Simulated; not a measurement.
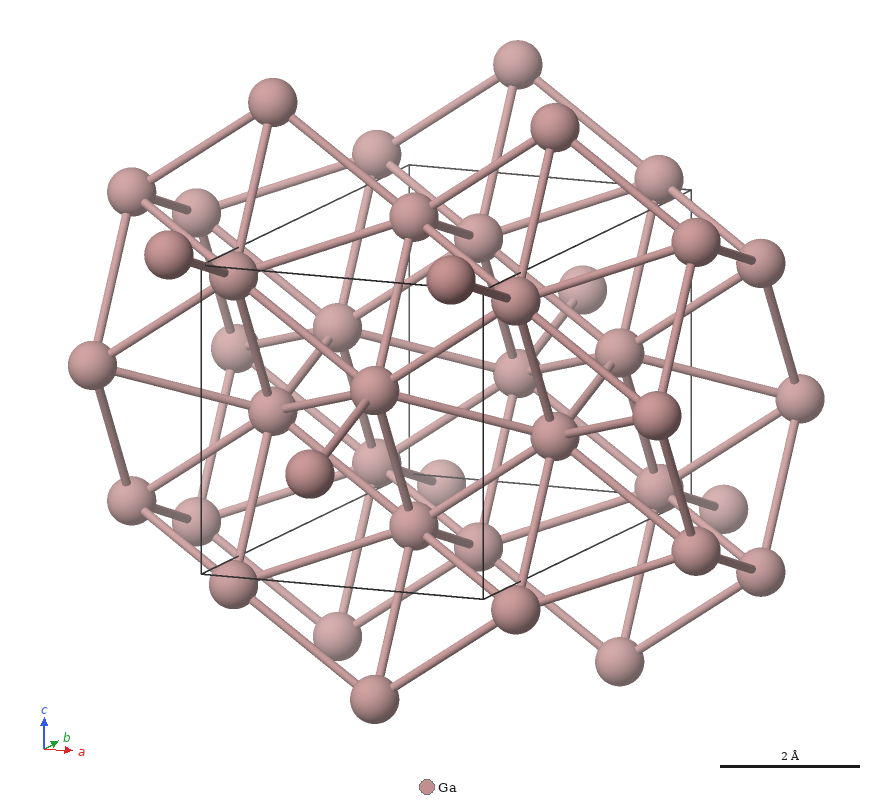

Crystal structure, ball-and-stick style, seen slightly off an axis. The parallelepiped is the conventional unit cell. Atoms of adjacent cells appear where they bond to atoms in the box.

The lattice constants are a = 4.432 Å, b = 7.598 Å, c = 4.556 Å, α = 90.00°, β = 90.00°, γ = 90.00°.

Bonds are drawn for Ga–Ga up to 2.79 Å (cut-off distances).

The composition is Ga.

State the lattice type.

Answer. Base-centred orthorhombic.

What is the Hermann-Mauguin symbol of the space group?

Answer. Cmce (No. 64), with Ga on 8f.

What coordination do the elements have?

Answer. By the bonds in the drawing, the coordination numbers are Ga 7.

The initial geometry was a structure listed in the Materials Project. Earlier steps of the study may have refined or changed the cell and positions. The program was used for an electronic-structure calculation on it.

The PBEsol single point behind this (4 atoms in its input) took 4 s of wall time on one thread (processor not recorded). The program was a development build.
